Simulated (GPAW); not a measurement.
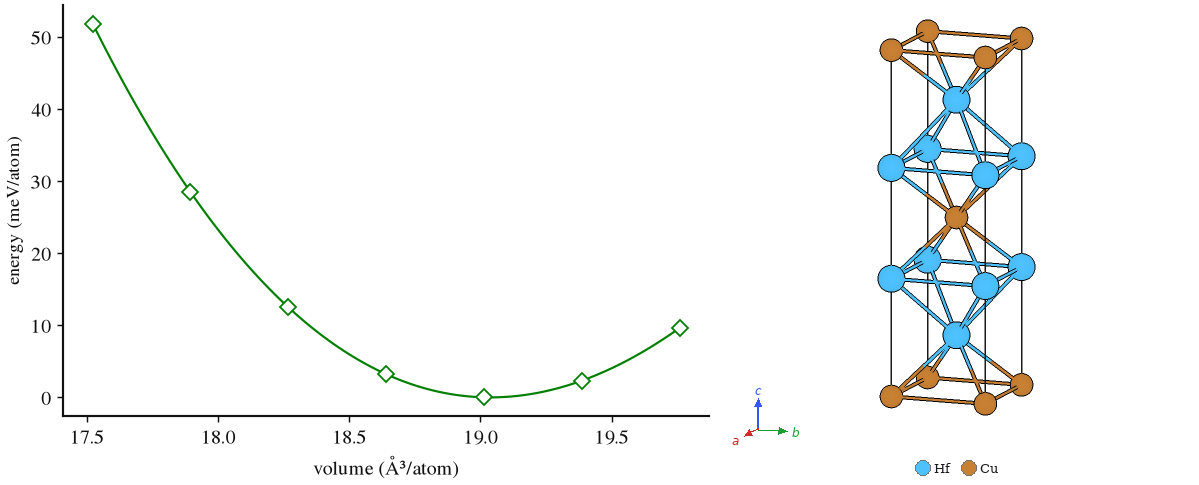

The plot gives the computed energy against volume for Hf₂Cu, space group I4/mmm (No. 139). The conventional cell is drawn beside the plot.

Cell as given: a = 6.001 Å, b = 6.001 Å, c = 6.001 Å, α = 149.37°, β = 149.37°, γ = 43.86°; 3 atoms.

Method: PAW DFT in plane waves, on a grid or in atomic orbitals, no spin polarisation; energies at scaled volumes of the given cell, shape and fractions fixed, counted from the fit's minimum, third-order Birch-Murnaghan fit (GPAW 26.7.0). Level: PBE.

k mesh 12×12×12; occupations Fermi–Dirac; smearing width 0.05 eV; potentials GPAW PAW data sets (gpaw data 1.2.1); wave cutoff 600 eV; program settings basis pw.

**What equilibrium volume and bulk modulus follow from the curve?**

A third-order Birch–Murnaghan fit gives V0 = 19.04 Å³/atom, B0 = 120 GPa and B′ = 3.9.

Limits of the calculation: the atomic fractions, and in a volume scan the shape, are frozen while scaling, which makes layered, chain and framework solids too stiff.

Cost: the PBE equation of state behind this (3 atoms in its input) needed 66 min of wall time on one thread of Intel Xeon Platinum 8375C (Ice Lake). The host was shared with other jobs, which can slow a run.
